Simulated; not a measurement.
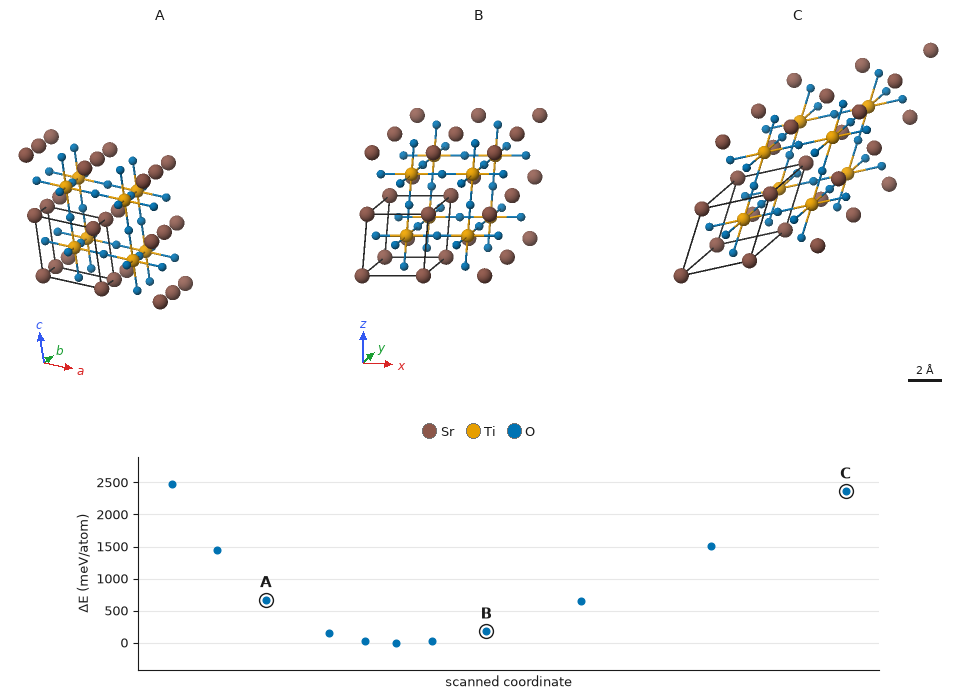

A scan of a crystal of SrTiO3 (Pm-3m) along one coordinate. x, y and z are the Cartesian axes of the input. A ball-and-stick model of the cell of the calculation, repeated 2 × 2 × 2 with one cell outlined, seen slightly off an axis.

The calculation used DFT PBEsol, scalar-relativistic, plane waves, PAW. (plane-wave cutoff 420 eV; k-point mesh 8 × 8 × 8; occupations gaussian; smearing width 0.05 eV; no spin polarisation). Energies (free energies at the smearing named) are counted from the relaxed crystal.

Which coordinate changes from frame to frame?

Answer. The ratio of the cell's length along [111] to its lengths across, counted as 1 for the reference, is changed at fixed volume (a trigonal path), with the atoms kept at their fractional coordinates. In the frames the relative ratio is 0.71 (A), 1.20 (B), 2.00 (C). The lowest computed point lies at the relative ratio 1.00 (0 meV/atom). The distortion takes the space group from Pm-3m to R-3m. At the relative ratio 2.00 the cell of the drawing goes a 3.891 → 4.368 Å, b 3.891 → 4.368 Å, c 3.891 → 4.368 Å, α 90.0° → 60.0°, β 90.0° → 60.0°, γ 90.0° → 60.0°. The band gap on the mesh, 1.85 eV in the reference, closes at 0.50, 0.60, 0.71, 1.70, 2.00.

Timing: 11 of the runs behind this (PBEsol single point; inputs of 5 atoms) needed 4.2 to 6.4 s of wall time each (median 5.8 s), on one thread of Arm Neoverse V1. Launch command: `dft run input.yaml --threads 1 --pin off --max-ram 2560MiB --backend cpu --events-out ev --progress --plain --runs-dir out`. The hosts were shared with other jobs. The program was a development build.
